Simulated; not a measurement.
Single-point calculation, with input and output: B4N4O (part 2 of 3)

Continued. System: B4N4O (slab, 9 atoms in the cell). Method: DFT PBE+D3(BJ), scalar-relativistic, plane waves, PAW, spin-polarised; cutoff 420 eV, 12×12×1 k-mesh, Gaussian smearing of 0.05 eV, collinear spins. The structure derives from an entry of the Crystallography Open Database. It belongs to a series of runs on one base structure; here: O lifted by +3.00 A from its best place.

Geometry of the input (Å; fractional positions):
```
2.5064  0.0000  0.0000
-1.2532  2.1706  0.0000
0.0000  0.0000  28.9253
B  0.6667  0.3333  0.2939
N  0.3333  0.6667  0.2939
B  0.3333  0.6667  0.4082
N  0.6667  0.3333  0.4082
B  0.6667  0.3333  0.5226
N  0.3333  0.6667  0.5226
B  0.3333  0.6667  0.6370
N  0.6667  0.3333  0.6370
O  0.3333  0.6667  0.8386
```

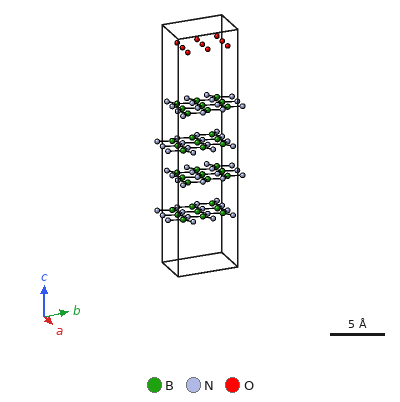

Figure 1. The structure (ball-and-stick view of the 3 × 3 repeat of the cell, with the vacuum cut short, seen slightly off an axis; bonded neighbours outside the cell are drawn too). An atom can appear more than once, as a periodic image.

### Log, continued
```
SCF iter   1: F=—  HF=-2740.009093 eV  |F-HF|=—  |Δ(HF+E_count)|=         —  Δρ=5.68e-2 (↑5.67e-2 ↓5.68e-2)  dr2=2.00e1  dr2_m=6.13e-2  M=2.000 μB ∫|m|=2.003 μB  β_m=1.00  ethr=3.10e-3  p=0.000 e·Å  D=6.05e-7 V/Å  ΔV_dip=-0.00 eV  dr2_dipole=5.45e-6  V_vac-E_F(+/−)=7.84/7.84 eV  ⟨swp⟩=7.7  Hψ=5894  notcnv=0  defer=7
efield: sawtooth ramp at fractional position 0.0462 (placed from the atoms, in the widest stretch of the axis that holds none; the zero of the levels goes with the place), width 0.0400; the density the first Hamiltonian is built on has a dipole p = 0.000 e·Å; the dipole correction subtracts the counter field D = 6.05e-7 V/Å, which shifts the + side's vacuum level by -0.00 eV against the − side's; the planar-averaged density in the ramp window peaks in size at 3.3e-6 e/Å³
preconditioner: auto → Resta (q_TF=auto, 2.153 Å⁻¹)  ε∞=2.2  [insulator: Δε(μ)=0.185 eV  Ē_g=16.334 eV  σ=0.050 eV  W_gap=0.81  n_scr=18 (ndim 8)  ℏωp=18.2 eV  f_vac=0.429  D(μ)=0.59/eV (n_scr^D=6)  ε∞_Penn≈2.2  vacuum switching on, ρ_ref=1.9e-2 e/Å³]
spin=Collinear: Resta preconditioning applied to the charge; magnetization (m = ρ↑ − ρ↓) channel mixes plain (no charge-response kernel on spin).
SCF iter   2: F=—  HF=-2734.843616 eV  |F-HF|=—  |Δ(HF+E_count)|=    5.17e0  Δρ=2.85e-2 (↑2.85e-2 ↓2.85e-2)  dr2=5.05e0  dr2_m=3.06e-3  M=2.000 μB ∫|m|=2.004 μB  β_m=1.00  ethr=3.10e-3  p=-0.000 e·Å  D=-3.05e-4 V/Å  ΔV_dip=0.01 eV  dr2_dipole=3.06e-7  V_vac-E_F(+/−)=7.69/7.69 eV  ⟨swp⟩=2.9  Hψ=2489  notcnv=0  defer=156  κ⁻¹=1.0e0(r=1)
SCF iter   3: F=—  HF=-2733.381507 eV  |F-HF|=—  |Δ(HF+E_count)|=    1.46e0  Δρ=1.96e-2 (↑1.53e-2 ↓1.96e-2)  dr2=5.89e0  dr2_m=5.28e-2  M=1.733 μB ∫|m|=1.746 μB  β_m=0.30  ethr=3.10e-3  p=-0.001 e·Å  D=-1.06e-3 V/Å  ΔV_dip=0.03 eV  dr2_dipole=4.64e0  V_vac-E_F(+/−)=7.24/7.21 eV  ⟨swp⟩=3.2  Hψ=2480  notcnv=0  defer=152  κ⁻¹=2.4e-1(r=2)
SCF iter   4: F=—  HF=-2733.323985 eV  |F-HF|=—  |Δ(HF+E_count)|=   5.75e-2  Δρ=1.40e-2 (↑1.39e-2 ↓1.40e-2)  dr2=8.21e-1  dr2_m=1.02e-2  M=2.000 μB ∫|m|=2.004 μB  β_m=1.00  ethr=3.10e-3  p=-0.047 e·Å  D=-5.45e-2 V/Å  ΔV_dip=1.58 eV  dr2_dipole=5.34e-3  V_vac-E_F(+/−)=7.71/6.13 eV  ⟨swp⟩=2.0  Hψ=1498  notcnv=0  defer=157  κ⁻¹=4.4e-3(r=3)
SCF iter   5: F=—  HF=-2733.097671 eV  |F-HF|=—  |Δ(HF+E_count)|=   2.26e-1  Δρ=2.15e-3 (↑2.08e-3 ↓2.15e-3)  dr2=5.49e-2  dr2_m=2.16e-5  M=2.000 μB ∫|m|=2.004 μB  β_m=1.00  ethr=2.16e-3  p=-0.125 e·Å  D=-1.43e-1 V/Å  ΔV_dip=4.14 eV  dr2_dipole=3.52e-2  V_vac-E_F(+/−)=7.60/3.46 eV  ⟨swp⟩=3.8  Hψ=2407  notcnv=0  defer=150  κ⁻¹=1.3e-5(r=4)
SCF iter   6: F=—  HF=-2733.110768 eV  |F-HF|=—  |Δ(HF+E_count)|=   1.31e-2  Δρ=1.29e-3 (↑1.22e-3 ↓1.29e-3)  dr2=4.09e-2  dr2_m=9.95e-6  M=2.000 μB ∫|m|=2.004 μB  β_m=1.20  ethr=1.45e-4  p=-0.125 e·Å  D=-1.44e-1 V/Å  ΔV_dip=4.17 eV  dr2_dipole=3.17e-2  V_vac-E_F(+/−)=7.59/3.42 eV  ⟨swp⟩=1.9  Hψ=1551  notcnv=0  defer=150
Mixer restart at iter 6: flushing history
spin-set hold released at iteration 6 (site moments contracting): the magnetisation degrees of freedom join the quasi-Newton model from the next iteration; the mixer history was flushed
SCF iter   7: F=—  HF=-2733.094526 eV  |F-HF|=—  |Δ(HF+E_count)|=   1.62e-2  Δρ=8.72e-4 (↑8.44e-4 ↓8.72e-4)  dr2=1.72e-2  dr2_m=1.15e-5  M=2.000 μB ∫|m|=2.004 μB  β_m=1.20  ethr=1.08e-4  p=-0.083 e·Å  D=-9.53e-2 V/Å  ΔV_dip=2.76 eV  dr2_dipole=1.17e-2  V_vac-E_F(+/−)=7.56/4.81 eV  ⟨swp⟩=3.7  Hψ=1481  notcnv=0  defer=150  κ⁻¹=1.0e0(r=1)
density mixer auto → broyden: gapped, with many states about μ (density of states about μ 0.32 of a free-electron gas's, 18 screened modes)
SCF iter   8: F=—  HF=-2733.348342 eV  |F-HF|=—  |Δ(HF+E_count)|=   2.54e-1  Δρ=2.75e-2 (↑6.70e-3 ↓2.75e-2)  dr2=2.02e1  dr2_m=2.54e-1  M=1.470 μB ∫|m|=1.503 μB  β_m=1.20  ethr=4.53e-5  p=-0.019 e·Å  D=-2.19e-2 V/Å  ΔV_dip=0.63 eV  dr2_dipole=1.77e1  V_vac-E_F(+/−)=6.84/6.20 eV  ⟨swp⟩=4.1  Hψ=2277  notcnv=0  defer=146  κ⁻¹=5.0e-5(r=2)
SCF iter   9: F=—  HF=-2733.096820 eV  |F-HF|=—  |Δ(HF+E_count)|=   2.52e-1  Δρ=8.95e-4 (↑6.11e-4 ↓8.95e-4)  dr2=1.57e-2  dr2_m=2.28e-4  M=2.000 μB ∫|m|=2.004 μB  β_m=1.20  ethr=4.53e-5  p=-0.082 e·Å  D=-9.37e-2 V/Å  ΔV_dip=2.71 eV  dr2_dipole=1.16e-2  V_vac-E_F(+/−)=7.56/4.85 eV  ⟨swp⟩=3.8  Hψ=2030  notcnv=0  defer=144  κ⁻¹=2.4e-6(r=3)
SCF iter  10: F=—  HF=-2733.098492 eV  |F-HF|=—  |Δ(HF+E_count)|=   1.67e-3  Δρ=6.68e-4 (↑2.91e-4 ↓6.68e-4)  dr2=1.46e-2  dr2_m=1.09e-4  M=2.000 μB ∫|m|=2.004 μB  β_m=1.20  ethr=4.13e-5  p=-0.081 e·Å  D=-9.32e-2 V/Å  ΔV_dip=2.70 eV  dr2_dipole=1.23e-2  V_vac-E_F(+/−)=7.54/4.84 eV  ⟨swp⟩=1.5  Hψ=1424  notcnv=0  defer=147  κ⁻¹=1.5e-6(r=4)
SCF iter  11: F=—  HF=-2733.096876 eV  |F-HF|=—  |Δ(HF+E_count)|=   1.62e-3  Δρ=6.81e-4 (↑1.77e-4 ↓6.81e-4)  dr2=1.25e-2  dr2_m=1.54e-4  M=2.000 μB ∫|m|=2.004 μB  β_m=1.20  ethr=3.83e-5  p=-0.076 e·Å  D=-8.72e-2 V/Å  ΔV_dip=2.52 eV  dr2_dipole=1.09e-2  V_vac-E_F(+/−)=7.52/5.00 eV  ⟨swp⟩=1.6  Hψ=987  notcnv=0  defer=147  κ⁻¹=7.1e-8(r=5)
SCF iter  12: F=—  HF=-2733.095557 eV  |F-HF|=—  |Δ(HF+E_count)|=   1.32e-3  Δρ=4.60e-4 (↑1.32e-4 ↓4.60e-4)  dr2=7.11e-3  dr2_m=6.96e-5  M=1.997 μB ∫|m|=2.001 μB  β_m=1.20  ethr=3.29e-5  p=-0.072 e·Å  D=-8.27e-2 V/Å  ΔV_dip=2.39 eV  dr2_dipole=6.86e-3  V_vac-E_F(+/−)=7.51/5.12 eV  ⟨swp⟩=1.7  Hψ=1434  notcnv=0  defer=143  κ⁻¹=6.9e-8(r=6)
SCF iter  13: F=—  HF=-2733.095546 eV  |F-HF|=—  |Δ(HF+E_count)|=   1.09e-5  Δρ=4.56e-4 (↑1.31e-4 ↓4.56e-4)  dr2=7.02e-3  dr2_m=6.86e-5  M=1.997 μB ∫|m|=2.001 μB  β_m=1.20  ethr=1.87e-5  p=-0.072 e·Å  D=-8.27e-2 V/Å  ΔV_dip=2.39 eV  dr2_dipole=6.78e-3  V_vac-E_F(+/−)=7.51/5.12 eV  ⟨swp⟩=1.1  Hψ=975  notcnv=0  defer=143  κ⁻¹=9.0e-11(r=7)
SCF iter  14: F=—  HF=-2733.095893 eV  |F-HF|=—  |Δ(HF+E_count)|=   3.48e-4  Δρ=5.82e-4 (↑1.55e-4 ↓5.82e-4)  dr2=9.91e-3  dr2_m=1.10e-4  M=1.999 μB ∫|m|=2.003 μB  β_m=1.20  ethr=1.85e-5  p=-0.073 e·Å  D=-8.40e-2 V/Å  ΔV_dip=2.43 eV  dr2_dipole=8.91e-3  V_vac-E_F(+/−)=7.52/5.09 eV  ⟨swp⟩=1.0  Hψ=959  notcnv=0  defer=143  κ⁻¹=8.9e-11(r=8)
SCF iter  15: F=—  HF=-2733.095882 eV  |F-HF|=—  |Δ(HF+E_count)|=   1.11e-5  Δρ=5.99e-4 (↑1.62e-4 ↓5.99e-4)  dr2=1.01e-2  dr2_m=1.18e-4  M=1.999 μB ∫|m|=2.003 μB  β_m=1.20  ethr=1.85e-5  p=-0.073 e·Å  D=-8.40e-2 V/Å  ΔV_dip=2.43 eV  dr2_dipole=9.04e-3  V_vac-E_F(+/−)=7.52/5.09 eV  ⟨swp⟩=1.0  Hψ=959  notcnv=0  defer=143  κ⁻¹=1.0e-10(r=8)
SCF iter  16: F=—  HF=-2733.095542 eV  |F-HF|=—  |Δ(HF+E_count)|=   3.40e-4  Δρ=5.40e-4 (↑1.57e-4 ↓5.40e-4)  dr2=8.60e-3  dr2_m=9.30e-5  M=1.998 μB ∫|m|=2.002 μB  β_m=1.20  ethr=1.85e-5  p=-0.072 e·Å  D=-8.26e-2 V/Å  ΔV_dip=2.39 eV  dr2_dipole=7.91e-3  V_vac-E_F(+/−)=7.52/5.13 eV  ⟨swp⟩=1.0  Hψ=959  notcnv=0  defer=143  κ⁻¹=4.9e-11(r=8)
SCF iter  17: F=—  HF=-2733.095741 eV  |F-HF|=—  |Δ(HF+E_count)|=   1.99e-4  Δρ=5.90e-4 (↑1.66e-4 ↓5.90e-4)  dr2=9.81e-3  dr2_m=1.11e-4  M=1.999 μB ∫|m|=2.003 μB  β_m=1.20  ethr=1.85e-5  p=-0.073 e·Å  D=-8.34e-2 V/Å  ΔV_dip=2.41 eV  dr2_dipole=8.79e-3  V_vac-E_F(+/−)=7.52/5.11 eV  ⟨swp⟩=1.0  Hψ=959  notcnv=0  defer=143  κ⁻¹=1.4e-6(r=8)
SCF iter  18: F=—  HF=-2733.093857 eV  |F-HF|=—  |Δ(HF+E_count)|=   1.88e-3  Δρ=8.40e-4 (↑5.30e-4 ↓8.40e-4)  dr2=1.34e-2  dr2_m=2.36e-4  M=1.975 μB ∫|m|=1.982 μB  β_m=1.20  ethr=1.85e-5  p=-0.051 e·Å  D=-5.91e-2 V/Å  ΔV_dip=1.71 eV  dr2_dipole=2.32e-3  V_vac-E_F(+/−)=7.45/5.74 eV  ⟨swp⟩=3.4  Hψ=1335  notcnv=0  defer=143  κ⁻¹=8.4e-8(r=8)
SCF iter  19: F=—  HF=-2733.093521 eV  |F-HF|=—  |Δ(HF+E_count)|=   3.36e-4  Δρ=5.12e-4 (↑5.12e-4 ↓5.02e-4)  dr2=2.90e-3  dr2_m=5.80e-5  M=1.984 μB ∫|m|=1.990 μB  β_m=1.20  ethr=1.85e-5  p=-0.054 e·Å  D=-6.15e-2 V/Å  ΔV_dip=1.78 eV  dr2_dipole=4.91e-6  V_vac-E_F(+/−)=7.48/5.70 eV  ⟨swp⟩=1.2  Hψ=1412  notcnv=0  defer=141  κ⁻¹=6.2e-8(r=8)
SCF iter  20: F=—  HF=-2733.093460 eV  |F-HF|=—  |Δ(HF+E_count)|=   6.08e-5  Δρ=5.25e-4 (↑5.25e-4 ↓4.71e-4)  dr2=2.05e-3  dr2_m=1.80e-5  M=1.991 μB ∫|m|=1.997 μB  β_m=1.20  ethr=7.62e-6  p=-0.054 e·Å  D=-6.26e-2 V/Å  ΔV_dip=1.81 eV  dr2_dipole=7.86e-4  V_vac-E_F(+/−)=7.51/5.70 eV  ⟨swp⟩=1.0  Hψ=954  notcnv=0  defer=141  κ⁻¹=4.1e-8(r=8)
SCF iter  21: F=—  HF=-2733.093323 eV  |F-HF|=—  |Δ(HF+E_count)|=   1.38e-4  Δρ=4.52e-4 (↑4.11e-4 ↓4.52e-4)  dr2=2.74e-3  dr2_m=3.03e-5  M=1.993 μB ∫|m|=1.998 μB  β_m=1.20  ethr=5.41e-6  p=-0.054 e·Å  D=-6.26e-2 V/Å  ΔV_dip=1.81 eV  dr2_dipole=1.28e-3  V_vac-E_F(+/−)=7.52/5.71 eV  ⟨swp⟩=1.1  Hψ=957  notcnv=0  defer=141  κ⁻¹=2.0e-7(r=8)
SCF iter  22: F=—  HF=-2733.093385 eV  |F-HF|=—  |Δ(HF+E_count)|=   6.20e-5  Δρ=4.45e-4 (↑2.70e-4 ↓4.45e-4)  dr2=1.06e-2  dr2_m=4.55e-5  M=1.981 μB ∫|m|=1.985 μB  β_m=1.20  ethr=5.41e-6  p=-0.049 e·Å  D=-5.63e-2 V/Å  ΔV_dip=1.63 eV  dr2_dipole=1.23e-2  V_vac-E_F(+/−)=7.47/5.84 eV  ⟨swp⟩=2.9  Hψ=1493  notcnv=0  defer=141  κ⁻¹=9.2e-7(r=8)
SCF iter  23: F=—  HF=-2733.094468 eV  |F-HF|=—  |Δ(HF+E_count)|=   1.08e-3  Δρ=1.32e-3 (↑5.63e-4 ↓1.32e-3)  dr2=7.31e-2  dr2_m=5.17e-4  M=1.964 μB ∫|m|=1.969 μB  β_m=1.20  ethr=5.41e-6  p=-0.047 e·Å  D=-5.41e-2 V/Å  ΔV_dip=1.57 eV  dr2_dipole=8.78e-2  V_vac-E_F(+/−)=7.44/5.88 eV  ⟨swp⟩=1.0  Hψ=1393  notcnv=0  defer=145  κ⁻¹=5.7e-7(r=8)
SCF iter  24: F=—  HF=-2733.094105 eV  |F-HF|=—  |Δ(HF+E_count)|=   3.62e-4  Δρ=9.84e-4 (↑4.92e-4 ↓9.84e-4)  dr2=4.65e-2  dr2_m=2.57e-4  M=1.971 μB ∫|m|=1.976 μB  β_m=1.20  ethr=5.41e-6  p=-0.048 e·Å  D=-5.47e-2 V/Å  ΔV_dip=1.58 eV  dr2_dipole=5.51e-2  V_vac-E_F(+/−)=7.45/5.87 eV  ⟨swp⟩=1.0  Hψ=967  notcnv=0  defer=145  κ⁻¹=4.7e-7(r=8)
SCF iter  25: F=—  HF=-2733.094079 eV  |F-HF|=—  |Δ(HF+E_count)|=   2.60e-5  Δρ=9.63e-4 (↑4.84e-4 ↓9.63e-4)  dr2=4.50e-2  dr2_m=2.46e-4  M=1.971 μB ∫|m|=1.976 μB  β_m=1.20  ethr=5.41e-6  p=-0.048 e·Å  D=-5.47e-2 V/Å  ΔV_dip=1.58 eV  dr2_dipole=5.31e-2  V_vac-E_F(+/−)=7.45/5.87 eV  ⟨swp⟩=1.0  Hψ=954  notcnv=0  defer=145  κ⁻¹=9.3e-7(r=8)
SCF iter  26: F=—  HF=-2733.093434 eV  |F-HF|=—  |Δ(HF+E_count)|=   6.45e-4  Δρ=1.12e-4 (↑9.34e-5 ↓1.12e-4)  dr2=7.47e-4  dr2_m=1.32e-6  M=1.989 μB ∫|m|=1.994 μB  β_m=1.20  ethr=5.41e-6  p=-0.060 e·Å  D=-6.85e-2 V/Å  ΔV_dip=1.98 eV  dr2_dipole=6.23e-4  V_vac-E_F(+/−)=7.50/5.52 eV  ⟨swp⟩=3.1  Hψ=1408  notcnv=0  defer=145  κ⁻¹=1.8e-6(r=8)
SCF iter  27: F=—  HF=-2733.093207 eV  |F-HF|=—  |Δ(HF+E_count)|=   2.27e-4  Δρ=8.10e-5 (↑5.85e-5 ↓8.10e-5)  dr2=3.74e-4  dr2_m=1.12e-6  M=1.989 μB ∫|m|=1.994 μB  β_m=1.20  ethr=1.97e-6  p=-0.057 e·Å  D=-6.55e-2 V/Å  ΔV_dip=1.90 eV  dr2_dipole=3.48e-4  V_vac-E_F(+/−)=7.50/5.61 eV  ⟨swp⟩=1.1  Hψ=1410  notcnv=0  defer=143  κ⁻¹=2.0e-7(r=8)
SCF iter  28: F=—  HF=-2733.093026 eV  |F-HF|=—  |Δ(HF+E_count)|=   1.80e-4  Δρ=6.13e-5 (↑3.64e-5 ↓6.13e-5)  dr2=7.36e-5  dr2_m=9.22e-7  M=1.988 μB ∫|m|=1.992 μB  β_m=1.20  ethr=9.85e-7  p=-0.053 e·Å  D=-6.14e-2 V/Å  ΔV_dip=1.78 eV  dr2_dipole=2.96e-5  V_vac-E_F(+/−)=7.50/5.72 eV  ⟨swp⟩=2.4  Hψ=1077  notcnv=0  defer=143  κ⁻¹=1.1e-7(r=8)
SCF iter  29: F=—  HF=-2733.093080 eV  |F-HF|=—  |Δ(HF+E_count)|=   5.33e-5  Δρ=1.60e-4 (↑7.81e-5 ↓1.60e-4)  dr2=1.17e-3  dr2_m=7.06e-6  M=1.985 μB ∫|m|=1.990 μB  β_m=1.20  ethr=1.94e-7  p=-0.051 e·Å  D=-5.82e-2 V/Å  ΔV_dip=1.68 eV  dr2_dipole=1.24e-3  V_vac-E_F(+/−)=7.49/5.81 eV  ⟨swp⟩=2.4  Hψ=1469  notcnv=0  defer=142  κ⁻¹=8.0e-8(r=8)
SCF iter  30: F=—  HF=-2733.093228 eV  |F-HF|=—  |Δ(HF+E_count)|=   1.48e-4  Δρ=8.18e-5 (↑6.18e-5 ↓8.18e-5)  dr2=4.15e-4  dr2_m=9.59e-7  M=1.989 μB ∫|m|=1.994 μB  β_m=1.20  ethr=1.94e-7  p=-0.057 e·Å  D=-6.58e-2 V/Å  ΔV_dip=1.90 eV  dr2_dipole=3.84e-4  V_vac-E_F(+/−)=7.50/5.60 eV  ⟨swp⟩=3.2  Hψ=1851  notcnv=0  defer=142  κ⁻¹=8.6e-8(r=8)
SCF iter  31: F=—  HF=-2733.093100 eV  |F-HF|=—  |Δ(HF+E_count)|=   1.28e-4  Δρ=5.89e-5 (↑4.75e-5 ↓5.89e-5)  dr2=1.96e-4  dr2_m=4.09e-7  M=1.988 μB ∫|m|=1.993 μB  β_m=1.20  ethr=1.94e-7  p=-0.055 e·Å  D=-6.35e-2 V/Å  ΔV_dip=1.84 eV  dr2_dipole=1.66e-4  V_vac-E_F(+/−)=7.50/5.66 eV  ⟨swp⟩=1.7  Hψ=1461  notcnv=0  defer=142  κ⁻¹=1.2e-7(r=8)
SCF iter  32: F=—  HF=-2733.093090 eV  |F-HF|=—  |Δ(HF+E_count)|=   1.00e-5  Δρ=5.70e-5 (↑4.60e-5 ↓5.70e-5)  dr2=1.79e-4  dr2_m=3.80e-7  M=1.988 μB ∫|m|=1.993 μB  β_m=1.20  ethr=1.94e-7  p=-0.055 e·Å  D=-6.33e-2 V/Å  ΔV_dip=1.83 eV  dr2_dipole=1.48e-4  V_vac-E_F(+/−)=7.50/5.67 eV  ⟨swp⟩=1.0  Hψ=954  notcnv=0  defer=142  κ⁻¹=8.0e-9(r=8)
SCF iter  33: F=—  HF=-2733.093162 eV  |F-HF|=—  |Δ(HF+E_count)|=   7.19e-5  Δρ=7.01e-5 (↑5.54e-5 ↓7.01e-5)  dr2=3.03e-4  dr2_m=6.46e-7  M=1.989 μB ∫|m|=1.993 μB  β_m=1.20  ethr=1.94e-7  p=-0.056 e·Å  D=-6.47e-2 V/Å  ΔV_dip=1.87 eV  dr2_dipole=2.72e-4  V_vac-E_F(+/−)=7.50/5.63 eV  ⟨swp⟩=1.7  Hψ=991  notcnv=0  defer=142  κ⁻¹=4.5e-9(r=8)
SCF iter  34: F=—  HF=-2733.093124 eV  |F-HF|=—  |Δ(HF+E_count)|=   3.79e-5  Δρ=6.27e-5 (↑4.91e-5 ↓6.27e-5)  dr2=2.44e-4  dr2_m=5.42e-7  M=1.989 μB ∫|m|=1.993 μB  β_m=1.20  ethr=1.94e-7  p=-0.056 e·Å  D=-6.40e-2 V/Å  ΔV_dip=1.85 eV  dr2_dipole=2.19e-4  V_vac-E_F(+/−)=7.50/5.65 eV  ⟨swp⟩=1.1  Hψ=958  notcnv=0  defer=142  κ⁻¹=3.1e-8(r=8)
SCF iter  35: F=—  HF=-2733.093043 eV  |F-HF|=—  |Δ(HF+E_count)|=   8.12e-5  Δρ=4.47e-5 (↑3.21e-5 ↓4.47e-5)  dr2=1.04e-4  dr2_m=3.55e-7  M=1.988 μB ∫|m|=1.993 μB  β_m=1.20  ethr=1.94e-7  p=-0.054 e·Å  D=-6.19e-2 V/Å  ΔV_dip=1.79 eV  dr2_dipole=1.06e-4  V_vac-E_F(+/−)=7.50/5.71 eV  ⟨swp⟩=1.7  Hψ=1020  notcnv=0  defer=142  κ⁻¹=3.2e-8(r=8)
SCF iter  36: F=—  HF=-2733.093013 eV  |F-HF|=—  |Δ(HF+E_count)|=   3.01e-5  Δρ=2.82e-5 (↑2.40e-5 ↓2.82e-5)  dr2=3.54e-5  dr2_m=7.67e-8  M=1.988 μB ∫|m|=1.993 μB  β_m=1.20  ethr=1.94e-7  p=-0.053 e·Å  D=-6.06e-2 V/Å  ΔV_dip=1.75 eV  dr2_dipole=3.36e-5  V_vac-E_F(+/−)=7.50/5.74 eV  ⟨swp⟩=1.6  Hψ=1005  notcnv=0  defer=142  κ⁻¹=3.3e-8(r=8)
SCF iter  37: F=—  HF=-2733.093005 eV  |F-HF|=—  |Δ(HF+E_count)|=   8.46e-6  Δρ=2.00e-5 (↑2.00e-5 ↓1.98e-5)  dr2=4.66e-6  dr2_m=9.12e-9  M=1.988 μB ∫|m|=1.993 μB  β_m=1.20  ethr=9.30e-8  p=-0.052 e·Å  D=-5.99e-2 V/Å  ΔV_dip=1.73 eV  dr2_dipole=2.50e-6  V_vac-E_F(+/−)=7.50/5.77 eV  ⟨swp⟩=1.5  Hψ=975  notcnv=0  defer=142  κ⁻¹=5.7e-8(r=8)
SCF iter  38: F=—  HF=-2733.093010 eV  |F-HF|=—  |Δ(HF+E_count)|=   5.04e-6  Δρ=2.16e-5 (↑1.75e-5 ↓2.16e-5)  dr2=2.43e-5  dr2_m=6.08e-8  M=1.988 μB ∫|m|=1.993 μB  β_m=1.20  ethr=1.23e-8  p=-0.053 e·Å  D=-6.04e-2 V/Å  ΔV_dip=1.75 eV  dr2_dipole=2.35e-5  V_vac-E_F(+/−)=7.50/5.75 eV  ⟨swp⟩=1.9  Hψ=1093  notcnv=0  defer=142  κ⁻¹=1.4e-6(r=8)
SCF iter  39: F=—  HF=-2733.093004 eV  |F-HF|=—  |Δ(HF+E_count)|=   5.50e-6  Δρ=1.55e-5 (↑1.49e-5 ↓1.55e-5)  dr2=2.78e-6  dr2_m=9.81e-9  M=1.988 μB ∫|m|=1.992 μB  β_m=1.20  ethr=1.23e-8  p=-0.052 e·Å  D=-5.95e-2 V/Å  ΔV_dip=1.72 eV  dr2_dipole=2.20e-6  V_vac-E_F(+/−)=7.50/5.77 eV  ⟨swp⟩=2.4  Hψ=1431  notcnv=0  defer=142  κ⁻¹=1.1e-6(r=8)
```

Cost: the PBE+D3(BJ) single point behind this (9 atoms in its input) took 32 s (wall time) on 2 threads of Arm Neoverse V1, with a peak memory of 0.46 GiB. The command was `dft run input.yaml --threads 2 --pin off --max-ram 5120MiB --backend cpu --events-out ev --progress --plain --runs-dir out`. The host was shared, so the time is rough. The program was a development build.
